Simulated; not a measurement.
System: HfO2, space group P4_2/nmc, 6 atoms in the cell.

```cif
data_structure
_symmetry_space_group_name_H-M 'P 1'
_symmetry_Int_Tables_number 1
_cell_length_a 3.5580
_cell_length_b 3.5580
_cell_length_c 5.1719
_cell_angle_alpha 90.000
_cell_angle_beta 90.000
_cell_angle_gamma 90.000
_cell_volume 65.47
loop_
_atom_site_label
_atom_site_type_symbol
_atom_site_fract_x
_atom_site_fract_y
_atom_site_fract_z
_atom_site_occupancy
Hf1 Hf 0.00000 0.00000 0.00000 1
Hf2 Hf 0.50000 0.50000 0.50000 1
O1 O 0.00000 0.50000 0.19721 1
O2 O 0.50000 0.00000 0.30279 1
O3 O 0.50000 0.00000 0.80279 1
O4 O 0.00000 0.50000 0.69721 1
```

Method: LDA, built-in PAW, spin-orbit coupling, no magnetisation, 6×6×4 k mesh, 420 eV cutoff, Fermi-Dirac smearing of 0.05 eV.

What does the calculation give for the electronic structure? The path is Γ–X–M–Γ–Z–R–A–Z|X–R|M–A.

The material is gapped. The gap along this path is 4.56 eV and indirect, from the valence-band top at Z to the conduction-band bottom at Γ; the smallest direct gap is 4.62 eV, at Γ. At A the top valence band lies only 0.02 eV lower. The top valence band spans 0.9 eV and the lowest conduction band 1.3 eV. The direct gaps are 5.26 eV at Z, 6.03 eV at R and 5.14 eV at X.

The PAW data sets were made with another functional. LDA, GGA and most meta-GGA functionals understate gaps. The cell is at −5 GPa in this functional. The usual form of HfO2 is monoclinic.

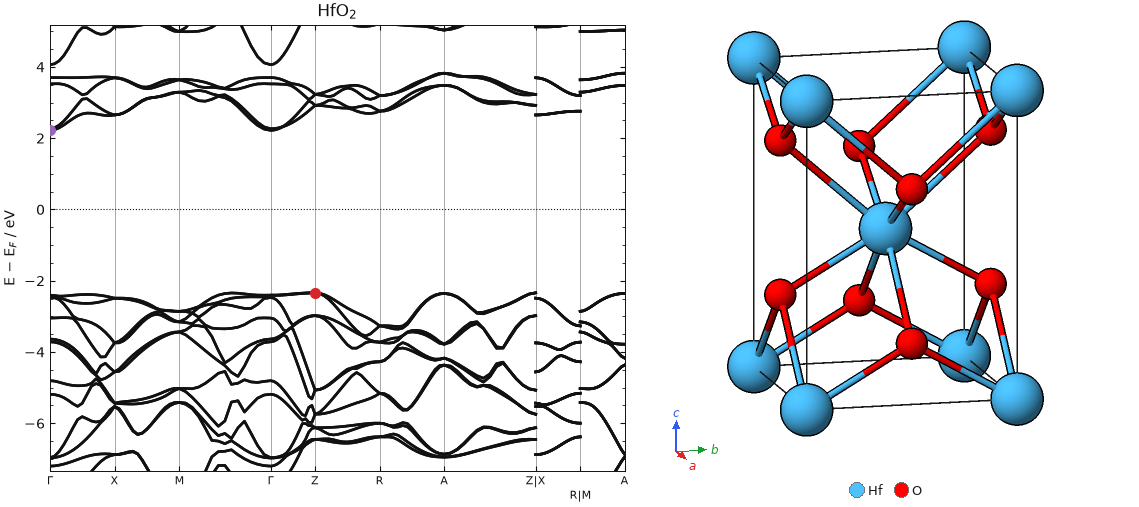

Band structure, beside the structure. Energies are counted from the Fermi level.

The LDA band structure with spin-orbit coupling behind this (6 atoms in its input) took 66 s of wall time on 2 threads of Intel Xeon 6975P-C (Granite Rapids), with a peak memory of 1 GiB. Launch command: `dft run input.yaml --threads 2 --pin off --max-ram 5632MiB --backend cpu --events-out ev --progress --plain --runs-dir out`. The host was shared, so the time is rough. The program was a development build.
